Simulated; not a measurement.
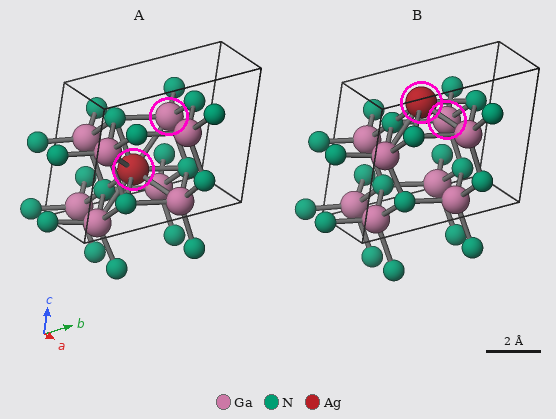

The two relaxed end points of a path for a defect cell of composition Ga₈AgN₈ (cell charge +1) (17 atoms in the cell). Style: ball-and-stick. Shown: the reduced simulation cell (origin moved), slightly off an axis. The atoms that move most are ringed. Lengths and directions refer to the drawn axes. Bonds to atoms that aren't drawn are left out.

The calculation used DFT PBE, scalar-relativistic, plane waves, PAW.

Input
```yaml
crystal:
  lattice:
    - [4.5484769843, 0.0, 4.5484769843]
    - [0.0, -4.5484769843, 4.5484769843]
    - [4.5484769843, -4.5484769843, 0.0]
  atoms:
    - { symbol: Ga, position: [0.013693546, 0.4875866308, 0.4875408645] }
    - { symbol: Ga, position: [0.0136444172, 0.0151909318, 0.4879049984] }
    - { symbol: Ga, position: [0.4986175058, 0.5012509669, 0.5023113046] }
    - { symbol: Ga, position: [0.487232627, 0.0149398036, 0.4866742438] }
    - { symbol: Ga, position: [0.0136345395, 0.4875954621, 1.0157833329] }
    - { symbol: Ga, position: [0.0022396752, 0.0010825713, 1.000701372] }
    - { symbol: Ga, position: [0.4869286754, 0.4863387692, 1.0155705024] }
    - { symbol: Ga, position: [0.4871973839, 0.0149668582, 1.0156648851] }
    - { symbol: "N", position: [0.1249346663, 0.6297701521, 0.1249345375] }
    - { symbol: "N", position: [0.1251003215, 0.124989856, 0.1250654625] }
    - { symbol: "N", position: [0.6183648588, 0.6173946918, 0.1513555211] }
    - { symbol: "N", position: [0.6309373949, 0.124454881, 0.1246111703] }
    - { symbol: "N", position: [0.1475896905, 0.619185686, 0.618872566] }
    - { symbol: "N", position: [0.1250653337, 0.125010144, 0.6294810284] }
    - { symbol: "N", position: [0.6183703587, 0.6172844653, 0.6175259854] }
    - { symbol: "N", position: [0.6187191513, 0.1502633003, 0.6176109595] }
    - { symbol: Ag, position: [0.7475754522, 0.7513609314, 0.7528755194] }
total_charge: 1
basis:
  ecutwfc: 420
  xc_grid: 2
kpoints:
  mp_grid: { grid: [3, 3, 3], shift: [0.0, 0.0, 0.0] }
hamiltonian:
  xc: pbe
scf:
  occupations: { method: gaussian, width: 0.02 }
output:
  forces: true
neb:
  images: 5
  f_tol: 0.05
  max_iterations: 70
  order_check: false
  final_atoms:
    - { symbol: Ga, position: [0.0136345395, 0.4875954621, 0.5157833329] }
    - { symbol: Ga, position: [0.0022396752, 0.0010825713, 0.500701372] }
    - { symbol: Ga, position: [0.4869286754, 0.4863387692, 0.5155705024] }
    - { symbol: Ga, position: [0.4871973839, 0.0149668582, 0.5156648851] }
    - { symbol: Ga, position: [0.013693546, 0.4875866308, 0.9875408645] }
    - { symbol: Ga, position: [0.0136444172, 0.0151909318, 0.9879049984] }
    - { symbol: Ga, position: [0.4986175058, 0.5012509669, 1.0023113046] }
    - { symbol: Ga, position: [0.487232627, 0.0149398036, 0.9866742438] }
    - { symbol: "N", position: [0.1475896905, 0.619185686, 0.118872566] }
    - { symbol: "N", position: [0.1250653337, 0.125010144, 0.1294810284] }
    - { symbol: "N", position: [0.6183703587, 0.6172844653, 0.1175259854] }
    - { symbol: "N", position: [0.6187191513, 0.1502633003, 0.1176109595] }
    - { symbol: "N", position: [0.1249346663, 0.6297701521, 0.6249345375] }
    - { symbol: "N", position: [0.1251003215, 0.124989856, 0.6250654625] }
    - { symbol: "N", position: [0.6183648588, 0.6173946918, 0.6513555211] }
    - { symbol: "N", position: [0.6309373949, 0.124454881, 0.6246111703] }
    - { symbol: Ag, position: [0.7475754522, 0.7513609314, 1.2528755194] }
```

Run as
```bash
dft run input.yaml --threads 4 --pin off --max-ram 10240MiB --backend cpu --events-out ev --progress --plain --runs-dir out
```

Q: Predict the minimum-energy path and its barrier.

A: The barrier is about 1.31 eV in both directions, with image 3 at the top; the ends have the same energy. The Ag atom travels furthest, 3.22 Å from end to end, along +c, on a path that bends up to 0.57 Å away from the straight line. At the highest image its nearest neighbour (N) is 2.06 Å away, against 2.09 Å at the start, and the surrounding atoms stand up to 0.77 Å off the mean of their end positions. The band is converged.

Energies of the converged images:

```csv
image,path (Å),E (eV)
0,0.00,0.000
1,0.79,0.096
2,1.58,0.759
3,2.36,1.314
4,3.15,0.759
5,3.94,0.096
6,4.72,0.000
```

The geometry at the top of the path:

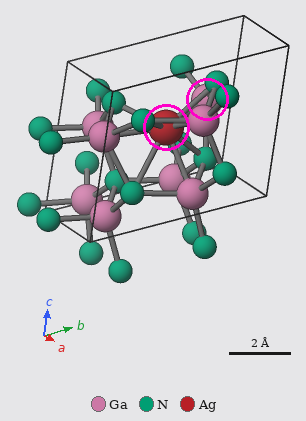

Limits of the set-up: the periodic images lie only 6.4 Å apart, so the values are limited by the cell's size; the cell is charged, on a uniform background, and energies carry no finite-size correction.

Timing: the PBE path search behind this (17 atoms in its input) took 23 min of wall time on 4 threads of Arm Neoverse V1, with a peak memory of 1.9 GiB. The host was shared, and the program was a development build.
